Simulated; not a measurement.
## Geometry relaxation of TaN (part 2 of 2)

TaN (P-62m, 6 atoms in the cell); DFT PBEsol + D3(BJ), scalar-relativistic, plane waves, PAW, spin-polarised; cutoff 420 eV, 6×6×8 k-mesh, Gaussian smearing of 0.05 eV, collinear spins. The structure derives from an entry of the Crystallography Open Database. It belongs to a series of runs on one base structure; here: volume 10.591 Å³/atom.

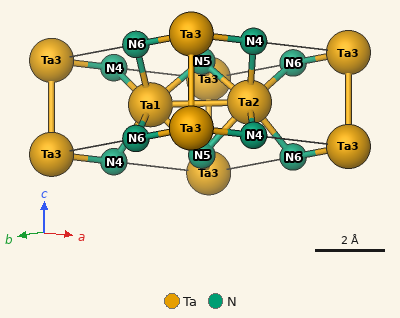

*The geometry at step 2 of the log (ball-and-stick view of the cell of the calculation, seen at an oblique angle; atoms are numbered from 1 in the order of the input).*

**Log, continued**
```
SCF iter   1: F=—  HF=-30565.565262 eV  |F-HF|=—  |Δ(HF+E_count)|=         —  Δρ=2.21e-4 (↑2.21e-4 ↓2.20e-4)  dr2=1.26e-4  dr2_m=1.33e-9  M=0.000 μB ∫|m|=0.000 μB  β_m=0.65  ethr=2.10e-7  ⟨swp⟩=2.3  Hψ=11831  notcnv=0
preconditioner: auto → Resta (q_TF=auto, 2.655 Å⁻¹)  ε∞=7.2  [insulator: Δε(μ)=0.153 eV  Ē_g=10.271 eV  σ=0.050 eV  W_gap=0.96  n_scr=26 (ndim 8)  ℏωp=25.5 eV  f_vac=0.000  D(μ)=0.17/eV (n_scr^D=0)  ε∞_Penn≈7.2]
spin=Collinear: Resta preconditioning applied to the charge; magnetization (m = ρ↑ − ρ↓) channel mixes plain (no charge-response kernel on spin).
SCF iter   2: F=—  HF=-30565.565234 eV  |F-HF|=—  |Δ(HF+E_count)|=   2.81e-5  Δρ=9.11e-5 (↑9.11e-5 ↓9.11e-5)  dr2=2.01e-5  dr2_m=2.40e-10  M=0.000 μB ∫|m|=0.000 μB  β_m=0.65  ethr=2.10e-7  ⟨swp⟩=2.2  Hψ=2799  notcnv=0
SCF iter   3: F=—  HF=-30565.565245 eV  |F-HF|=—  |Δ(HF+E_count)|=   1.12e-5  Δρ=2.64e-5 (↑2.63e-5 ↓2.64e-5)  dr2=4.38e-6  dr2_m=3.22e-12  M=0.000 μB ∫|m|=0.000 μB  β_m=0.82  ethr=3.73e-8  ⟨swp⟩=2.3  Hψ=3708  notcnv=0
SCF iter   4: F=—  HF=-30565.565255 eV  |F-HF|=—  |Δ(HF+E_count)|=   9.76e-6  Δρ=1.67e-5 (↑1.67e-5 ↓1.67e-5)  dr2=2.42e-6  dr2_m=1.56e-12  M=0.000 μB ∫|m|=0.000 μB  β_m=0.91  ethr=8.12e-9  ⟨swp⟩=2.0  Hψ=3210  notcnv=0
SCF iter   5: F=—  HF=-30565.565254 eV  |F-HF|=—  |Δ(HF+E_count)|=   5.99e-7  Δρ=9.90e-6 (↑9.90e-6 ↓9.90e-6)  dr2=4.40e-7  dr2_m=1.42e-12  M=0.000 μB ∫|m|=0.000 μB  β_m=0.79  ethr=4.48e-9  ⟨swp⟩=2.0  Hψ=3512  notcnv=0
SCF iter   6: F=—  HF=-30565.565255 eV  |F-HF|=—  |Δ(HF+E_count)|=   6.45e-7  Δρ=4.08e-6 (↑4.07e-6 ↓4.08e-6)  dr2=1.18e-7  dr2_m=2.38e-13  M=0.000 μB ∫|m|=0.000 μB  β_m=0.90  ethr=8.15e-10  ⟨swp⟩=2.0  Hψ=3184  notcnv=0
SCF iter   7: F=-30565.565255 eV  HF=-30565.565255 eV  |F-HF|=1.69e-8  |Δ(HF+E_count)|=   1.82e-7  Δρ=1.45e-6 (↑1.45e-6 ↓1.45e-6)  dr2=1.84e-8  dr2_m=5.80e-15  M=0.000 μB ∫|m|=0.000 μB  ethr=2.19e-10  ⟨swp⟩=2.1  Hψ=7778  notcnv=0
the starting moments were not kept: the SCF closed with an absolute magnetisation of 6.8e-8 μB, where they sum to 0.15 μB in size (3 sites). That is at most 0.1 of that sum. Measured as dr2_m measures the in/out step, that magnetisation stands 3.5e-16 eV from none, at or under the dr2_threshold of 6.0e-7 eV: it is no larger than a step whose dr2_m would equal this threshold.
SCF 4 converged in 7 iterations: F = -30565.565255 eV  dr2 = 1.84e-8
relax step   4: F+E_penalty+E_count = -30565.56525522 eV  Δ(F+E_penalty+E_count) = -4.044e-4 eV  max|allowed force component| = 5.893e-3 eV/Å  Δτ_max = 0.0024 Å  P = +14.039 GPa  Ω = 63.544 Å³  energy of the carried Pulay correction = -3.289e-17 eV  fix = [volume]  reactions: volume +14.039 GPa  (7 SCF iters, dr2 threshold 6.00e-7 eV, accepted)
Initial wavefunctions: pseudopotential atomic-orbital guess (no wavefunctions were taken with the density)
iter 1 solved again at ethr=1.74e-8 eV; its pass at ethr=3.10e-3 eV (dr2=9.42e-6 eV) is discarded
SCF iter   1: F=—  HF=-30565.565289 eV  |F-HF|=—  |Δ(HF+E_count)|=         —  Δρ=6.57e-5 (↑6.57e-5 ↓6.57e-5)  dr2=2.42e-7  dr2_m=6.95e-15  M=0.000 μB ∫|m|=0.000 μB  β_m=0.65  ethr=1.74e-8  ⟨swp⟩=4.0  Hψ=17546  notcnv=0
preconditioner: auto → Resta (q_TF=auto, 2.655 Å⁻¹)  ε∞=7.2  [insulator: Δε(μ)=0.150 eV  Ē_g=10.270 eV  σ=0.050 eV  W_gap=0.96  n_scr=26 (ndim 8)  ℏωp=25.5 eV  f_vac=0.000  D(μ)=0.19/eV (n_scr^D=0)  ε∞_Penn≈7.2]
spin=Collinear: Resta preconditioning applied to the charge; magnetization (m = ρ↑ − ρ↓) channel mixes plain (no charge-response kernel on spin).
SCF iter   2: F=—  HF=-30565.565297 eV  |F-HF|=—  |Δ(HF+E_count)|=   7.40e-6  Δρ=2.36e-5 (↑2.36e-5 ↓2.36e-5)  dr2=3.26e-8  dr2_m=6.99e-15  M=0.000 μB ∫|m|=0.000 μB  β_m=0.65  ethr=4.48e-10  ⟨swp⟩=1.6  Hψ=2560  notcnv=0
SCF iter   3: F=—  HF=-30565.565297 eV  |F-HF|=—  |Δ(HF+E_count)|=   5.93e-7  Δρ=3.63e-7 (↑3.62e-7 ↓3.63e-7)  dr2=6.44e-10  dr2_m=1.87e-15  M=0.000 μB ∫|m|=0.000 μB  β_m=0.69  ethr=6.03e-11  ⟨swp⟩=1.2  Hψ=2402  notcnv=0
SCF iter   4: F=-30565.565297 eV  HF=-30565.565297 eV  |F-HF|=3.64e-12  |Δ(HF+E_count)|=  1.20e-10  Δρ=1.41e-7 (↑1.41e-7 ↓1.41e-7)  dr2=2.73e-11  dr2_m=1.88e-16  M=0.000 μB ∫|m|=0.000 μB  ethr=1.19e-12  ⟨swp⟩=2.4  Hψ=7064  notcnv=0
the starting moments were not kept: the SCF closed with an absolute magnetisation of 1.4e-8 μB, where they sum to 0.15 μB in size (3 sites). That is at most 0.1 of that sum. Measured as dr2_m measures the in/out step, that magnetisation stands 1.6e-17 eV from none, at or under the dr2_threshold of 3.8e-9 eV: it is no larger than a step whose dr2_m would equal this threshold.
SCF 5 converged in 4 iterations: F = -30565.565297 eV  dr2 = 2.73e-11
relax step   5: F+E_penalty+E_count = -30565.56529724 eV  Δ(F+E_penalty+E_count) = -4.203e-5 eV  max|allowed force component| = 5.948e-3 eV/Å  Δτ_max = 0.0000 Å  P = +14.040 GPa  Ω = 63.544 Å³  fix = [volume]  reactions: volume +14.040 GPa  stress off target by 2.42e-3 GPa on what of the cell is left free  SCF on the basis re-selected at this cell (its energy is not comparable with the rows above)  (4 SCF iters)
```

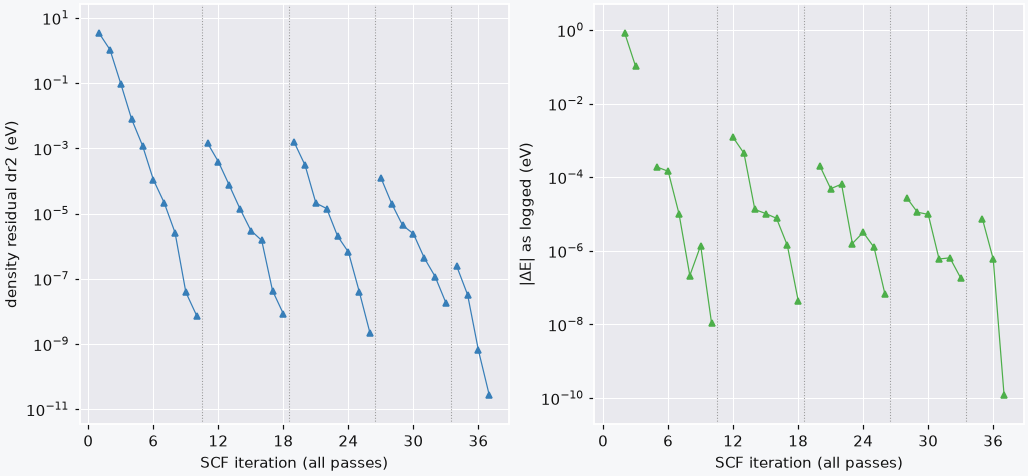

*Convergence of the self-consistent field: density residual dr2 and size of the energy change against the SCF iteration. The dotted lines part the SCF passes of the relaxation: geometry steps, rejected trials and re-solves on a re-selected basis.*

The 5 passes take 4 to 10 iterations each, 37 in all.

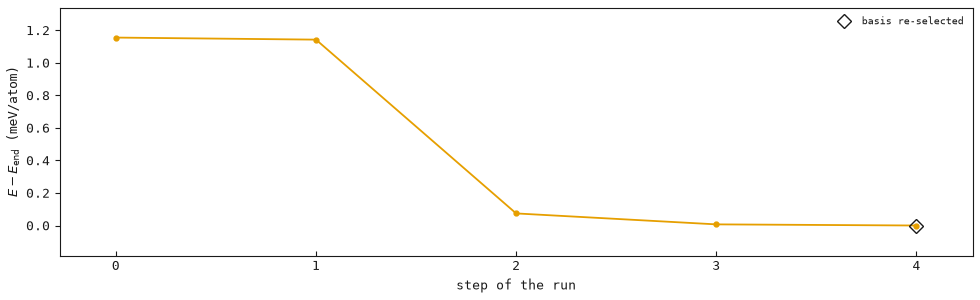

*Progress of the relaxation, step by step (the first geometry is step 0 here and step 1 in the log).*

The largest moves relative to the cell, 0.014 Å, are those of N4, N5 and N6. Ta stays in place. Among the contacts that change: Ta3–N4 1.997 → 2.009 Å, Ta1–Ta1 2.836 → 2.844 Å, Ta1–Ta2 2.937 → 2.932 Å. The space group stays P-62m (No. 189). Over 3 geometry steps the energy falls by 1.1 meV per atom. Largest force component: 0.29 eV/Å at the start, 0.0059 eV/Å at the end. The pressure goes from 14.57 to 14.04 GPa. A last SCF at the same geometry on a re-selected plane-wave basis shifts the energy by next to nothing (0.0 meV per atom). (Atoms are counted from 1 in the order of the input.)

```
basis re-selected at this cell: Δ(F+E_penalty+E_count) = -4.203e-5 eV, ΔP = +0.001 GPa vs the last step (what re-selecting the basis moved, of the pressure what is left beyond the Pulay correction that the steps carried, after the strain that the cell walked since its last selection, with what the two solves' SCF thresholds leave and, on support functions, any second-order correction that the steps lacked; it is no measure of the basis error at this ecutwfc). This SCF's stress stands 2.42e-3 GPa from its target on what of the cell is left free (relax.cell.stress_tol is 4.00e-1 GPa) and its largest allowed force component is 5.95e-3 eV/Å (relax.f_tol is 4.00e-2 eV/Å): within both
SCF converged after 4 iterations
Magnetization: 0.0000 μB (27.0000 up, 27.0000 down)
Absolute magnetization: 0.0000 μB (∫|ρ↑−ρ↓|, with the PAW one-centre terms)
Spin contamination: 0.0000 ħ² per cell (⟨S²⟩ above its minimum at these occupations)
Per-site moments (μB) at R_I (Å): [(1.212377499006117e-10, 0.8705735220343812), (1.2123779916813003e-10, 0.8705735220343813), (-1.6983058102535477e-9, 0.8285595782852325), (1.195580819944383e-9, 0.8285595782852331), (1.1955809548537734e-9, 0.8285595782852325), (1.195580867711465e-9, 0.8285595782852329)]
Free energy (F): -30565.565297 eV
Harris-Foulkes:  -30565.565297 eV  (|F-HF|=3.64e-12)
Internal energy: -30565.565064 eV  (E = F + TS)
E sigma→0 (E₀):  -30565.565180 eV
Entropy (-TS):   -0.000234 eV (-0.039 meV/atom)
Fermi energy:    21.320292 eV
--- Per-component energies (eV) ---
  E_band       = -148.486869
  E_kinetic    = 1512.540213
  E_local      = -1900.953305  (includes V_loc(G=0)·N_el)
  E_nonlocal   = 192.055457
  E_hartree    = 653.000014
  E_xc         = -837.382796
  E_vxc        = -849.761483  (∫ρ·V_xc dr)
  E_paw        = -25189.044388  (= ΣΔE_a)
  E_vpaw       = -408.368557  (= ΣTr[D̂ρ^β])
  E_aug_tail   = 0.000788  (compensation charges beyond the density's cutoff)
  E_ewald      = -4993.700147
  E_disp       = -2.806136  (pairwise vdW)
  E_core_change = 0.725236  (= ΣΔE_core)
  E_smearing   = -0.000234  (= −TS)
  E_closure    = -0.000000  (closes the sum)
  Σ components = -30565.565297   (vs F -30565.565297, Δ=0.00e0)
--- Forces (eV/Å), atoms counted from 1 ---
  atom   1  Ta    -0.00000000    -0.00000000     0.00000000
  atom   2  Ta    -0.00000000     0.00000000     0.00000000
  atom   3  Ta    -0.00000000    -0.00000000     0.00000000
  atom   4  N     -0.00594775     0.00000000     0.00000000
  atom   5  N      0.00297387     0.00515090     0.00000000
  atom   6  N      0.00297387    -0.00515090     0.00000000
  max |Σ_I F_I| component: 1.99e-16 eV/Å
--- Stress (GPa, compression-positive) ---
       14.039075      -0.000000       0.000000
       -0.000000      14.039075       0.000000
        0.000000       0.000000      14.042699
  P = ⅓ Tr σ = 14.0403 GPa (140.403 kbar)
--- Band table (eV; the first three rows and the last of 70) ---
  k-point 0 ↑: bands = ["-48.0384", "-47.9753", "-47.4227", "-15.0259", "-15.0259", "-14.6049", "-14.6049", "-14.3586", "-14.2123", "-14.1232", "-14.1232", "-13.4137", "2.2546", "5.3568", "5.3568", "11.1580", "14.1864", "14.1864", "14.2716", "14.9498", "14.9498", "15.8559", "15.8559", "16.6544", "17.6846", "19.0924", "20.1101", "20.1101", "21.7194", "21.7194", "23.1748", "23.2511", "23.2511", "23.9517"]
  k-point 1 ↑: bands = ["-48.0292", "-47.9665", "-47.4150", "-14.9966", "-14.9966", "-14.5732", "-14.5732", "-14.5330", "-14.3663", "-14.1232", "-14.1232", "-13.5433", "2.5973", "5.2383", "5.2383", "11.7385", "13.8598", "13.8598", "14.5216", "14.8949", "14.8949", "15.7326", "15.7326", "15.9244", "18.2261", "19.4958", "19.4958", "19.8501", "22.5032", "22.5032", "23.2665", "23.2665", "23.4488", "24.2213"]
  k-point 2 ↑: bands = ["-48.0068", "-47.9452", "-47.3964", "-14.9340", "-14.9248", "-14.9248", "-14.7237", "-14.4900", "-14.4900", "-14.1294", "-14.1294", "-13.8459", "3.4677", "4.9397", "4.9397", "13.2251", "13.2383", "13.2383", "13.7962", "14.5489", "14.5489", "15.6106", "15.6106", "15.8042", "18.9648", "18.9648", "19.8880", "21.5941", "22.6151", "22.6151", "23.5464", "23.5464", "24.2326", "24.9341"]
  k-point 34 ↓: bands = ["-47.9450", "-47.9450", "-47.3699", "-15.3542", "-15.3542", "-14.9151", "-14.5800", "-14.5800", "-14.2712", "-14.2102", "-14.1521", "-14.1521", "4.1338", "5.0262", "5.0262", "12.5524", "12.5524", "13.3828", "13.3828", "13.7929", "13.9255", "14.0619", "16.9570", "16.9570", "18.3030", "18.3030", "19.3747", "23.8661", "23.8661", "23.9627", "23.9755", "23.9755", "25.3551", "25.5813"]
--- Relaxed structure (4 steps of the walk, 4 accepted, 1 SCFs on fresh bases) ---
  F+E_penalty+E_count = -30565.56529724 eV   max|allowed force component| = 5.948e-3 eV/Å   (the final SCF, on the basis selected at the relaxed cell)
  cell:  # Å, volume = 63.5445 Å³
    - [5.079148030554783, 0.0, 0.0]
    - [-2.5395740152773914, 4.3986712240421415, 0.0]
    - [0.0, 0.0, 2.8442340278614275]
  atoms:
    - { symbol: Ta, position: [0.3333333333333333, 0.6666666666666667, 0.5] }
    - { symbol: Ta, position: [0.6666666666666667, 0.3333333333333333, 0.5] }
    - { symbol: Ta, position: [-1.2121675366483e-19, -5.947999185959387e-20, 0.0] }
    - { symbol: N, position: [0.3954657884763552, -5.947999185959394e-20, 0.0] }
    - { symbol: N, position: [0.604534211523645, 0.604534211523645, 0.0] }
    - { symbol: N, position: [2.7755575615628914e-17, 0.3954657884763553, 0.0] }
--- Löwdin populations: 6 sites ---
  site symbol       q [e]    m [muB]
     0     Ta     12.1981     0.0000
     1     Ta     12.1981     0.0000
     2     Ta     12.4295    -0.0000
     3      N      5.6343     0.0000
     4      N      5.6343     0.0000
     5      N      5.6343     0.0000
  spilling = 0.005027 (of n_electrons = 54.000000)
```

**File populations.tsv**
```
# site	symbol	l	j	q_up	q_dn
# orbitals = lowdin
# n_electrons = 54.000000
# spilling = 0.005027
0	Ta	0_5S	-	0.972015	0.972015
0	Ta	0_6S	-	0.262862	0.262862
0	Ta	1_5P	-	2.991047	2.991047
0	Ta	2_5D	-	1.873125	1.873125
1	Ta	0_5S	-	0.972015	0.972015
1	Ta	0_6S	-	0.262862	0.262862
1	Ta	1_5P	-	2.991047	2.991047
1	Ta	2_5D	-	1.873125	1.873125
2	Ta	0_5S	-	0.975906	0.975906
2	Ta	0_6S	-	0.316937	0.316937
2	Ta	1_5P	-	2.987395	2.987395
2	Ta	2_5D	-	1.934500	1.934500
3	N	0_2S	-	0.714151	0.714151
3	N	1_2P	-	2.102996	2.102996
4	N	0_2S	-	0.714151	0.714151
4	N	1_2P	-	2.102996	2.102996
5	N	0_2S	-	0.714151	0.714151
5	N	1_2P	-	2.102996	2.102996
```

**Trajectory as extended XYZ (Å, eV, eV/Å), 5 frames, from step=1 to step=5**
```
6
Lattice="5.0866 0.0000 0.0000 -2.5433 4.4051 0.0000 0.0000 0.0000 2.8359" Properties=species:S:1:pos:R:3:forces:R:3 step=1 energy=-30565.55837 pressure_GPa=14.57
Ta    0.0000    2.9367    1.4180    0.0000   0.0000   0.0000
Ta    2.5433    1.4684    1.4180    0.0000   0.0000   0.0000
Ta    0.0000    0.0000    0.0000    0.0000   0.0000   0.0000
N     1.9973    0.0000    0.0000    0.2904   0.0000   0.0000
N     1.5446    2.6754    0.0000   -0.1452  -0.2515   0.0000
N    -0.9987    1.7297    0.0000   -0.1452   0.2515   0.0000
6
Lattice="5.0633 0.0000 0.0000 -2.5316 4.3849 0.0000 0.0000 0.0000 2.8621" Properties=species:S:1:pos:R:3:forces:R:3 step=2 energy=-30565.55844 pressure_GPa=13.80
Ta    0.0000    2.9233    1.4311    0.0000   0.0000   0.0000
Ta    2.5316    1.4616    1.4311    0.0000   0.0000   0.0000
Ta    0.0000    0.0000    0.0000    0.0000   0.0000   0.0000
N     2.0051    0.0000    0.0000   -0.0014   0.0000   0.0000
N     1.5291    2.6484    0.0000    0.0007   0.0013   0.0000
N    -1.0026    1.7365    0.0000    0.0007  -0.0013   0.0000
6
Lattice="5.0812 0.0000 0.0000 -2.5406 4.4005 0.0000 0.0000 0.0000 2.8419" Properties=species:S:1:pos:R:3:forces:R:3 step=3 energy=-30565.56485 pressure_GPa=13.99
Ta    0.0000    2.9336    1.4210    0.0000   0.0000   0.0000
Ta    2.5406    1.4668    1.4210    0.0000   0.0000   0.0000
Ta    0.0000    0.0000    0.0000    0.0000   0.0000   0.0000
N     2.0118    0.0000    0.0000   -0.0669   0.0000   0.0000
N     1.5347    2.6582    0.0000    0.0334   0.0579   0.0000
N    -1.0059    1.7423    0.0000    0.0334  -0.0579   0.0000
6
Lattice="5.0791 0.0000 0.0000 -2.5396 4.3987 0.0000 0.0000 0.0000 2.8442" Properties=species:S:1:pos:R:3:forces:R:3 step=4 energy=-30565.56526 pressure_GPa=14.04
Ta    0.0000    2.9324    1.4221    0.0000   0.0000   0.0000
Ta    2.5396    1.4662    1.4221    0.0000   0.0000   0.0000
Ta    0.0000    0.0000    0.0000    0.0000   0.0000   0.0000
N     2.0086    0.0000    0.0000   -0.0059   0.0000   0.0000
N     1.5353    2.6591    0.0000    0.0029   0.0051   0.0000
N    -1.0043    1.7395    0.0000    0.0029  -0.0051   0.0000
6
Lattice="5.0791 0.0000 0.0000 -2.5396 4.3987 0.0000 0.0000 0.0000 2.8442" Properties=species:S:1:pos:R:3:forces:R:3 step=5 energy=-30565.56530 pressure_GPa=14.04
Ta    0.0000    2.9324    1.4221    0.0000   0.0000   0.0000
Ta    2.5396    1.4662    1.4221    0.0000   0.0000   0.0000
Ta    0.0000    0.0000    0.0000    0.0000   0.0000   0.0000
N     2.0086    0.0000    0.0000   -0.0059   0.0000   0.0000
N     1.5353    2.6591    0.0000    0.0030   0.0052   0.0000
N    -1.0043    1.7395    0.0000    0.0030  -0.0052   0.0000
```

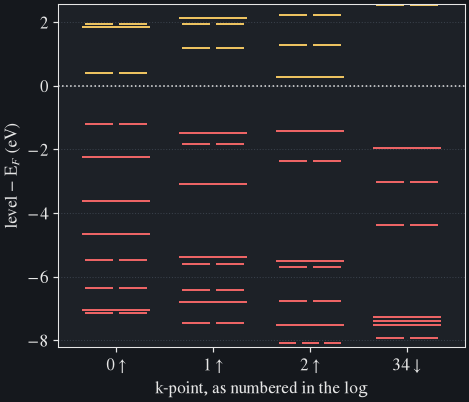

*Kohn–Sham levels near the Fermi level (dotted) at the few k-points that the log prints; levels within 0.02 eV of each other stand side by side.*

The system is metallic on the full mesh.

This output came from the following input.

**The input**
```yaml
crystal:
  lattice:
    - [5.0865754742, 0.0, 0.0]
    - [-2.5432877371, 4.405103579, 0.0]
    - [0.0, 0.0, 2.835933762]
  atoms:
    - { symbol: Ta, position: [0.3333333333, 0.6666666667, 0.5], spin: 0.05 }
    - { symbol: Ta, position: [0.6666666667, 0.3333333333, 0.5], spin: 0.05 }
    - { symbol: Ta, position: [0.0, 0.0, 0.0], spin: -0.05 }
    - { symbol: "N", position: [0.3926616592, 0.0, 0.0] }
    - { symbol: "N", position: [0.6073383408, 0.6073383408, 0.0] }
    - { symbol: "N", position: [0.0, 0.3926616592, 0.0] }
basis:
  ecutwfc: 420
  ecutrho_ratio: 4
kpoints:
  mp_grid: { grid: [6, 6, 8] }
hamiltonian:
  xc: pbesol
  dispersion: d3bj
scf:
  occupations: { method: gaussian, width: 0.05 }
output:
  forces: true
  stress: true
  eigenvalues: true
  populations: true
magnetization:
  spin_polarized: true
relax:
  f_tol: 0.04
  max_steps: 40
  cell: { stress_tol: 0.4, fix: [volume] }
```

Launched with:
```bash
dft run input.yaml --threads 4 --pin off --max-ram 8192MiB --backend cpu --events-out ev --progress --plain --runs-dir out
```

**Key numbers**

| quantity | value |
| --- | --- |
| outcome | converged |
| space group (tolerance 0.01 Å) | P-62m (189) |
| electrons treated | 54 |
| free energy | −30565.5653 eV |
| dispersion energy | −2.8061 eV |
| Fermi energy | 21.320 eV |
| gap on the k-point mesh | none (metallic) |
| net moment of the cell | 0.00 μB |
| integrated absolute moment | 0.00 μB |
| pressure | 14.04 GPa |
| final volume | 63.54 Å³ |
| largest force (length of the vector) at the end | 0.006 eV/Å |
| final cell | a = 5.079 Å, b = 5.079 Å, c = 2.844 Å, α = 90.00°, β = 90.00°, γ = 120.00° |
| hardware | 4 threads of Arm Neoverse V2, 24 GiB of memory available, shared host |
| wall time | 25 s (CPU time 95 s) |
| peak memory | 0.43 GiB |

**Remarks**

Warnings of the run: starting moments were lost or changed. Spin–orbit coupling is left out, which matters for Ta. The cell is under a pressure of 14.0 GPa at this level, so it is not at its volume of zero pressure.
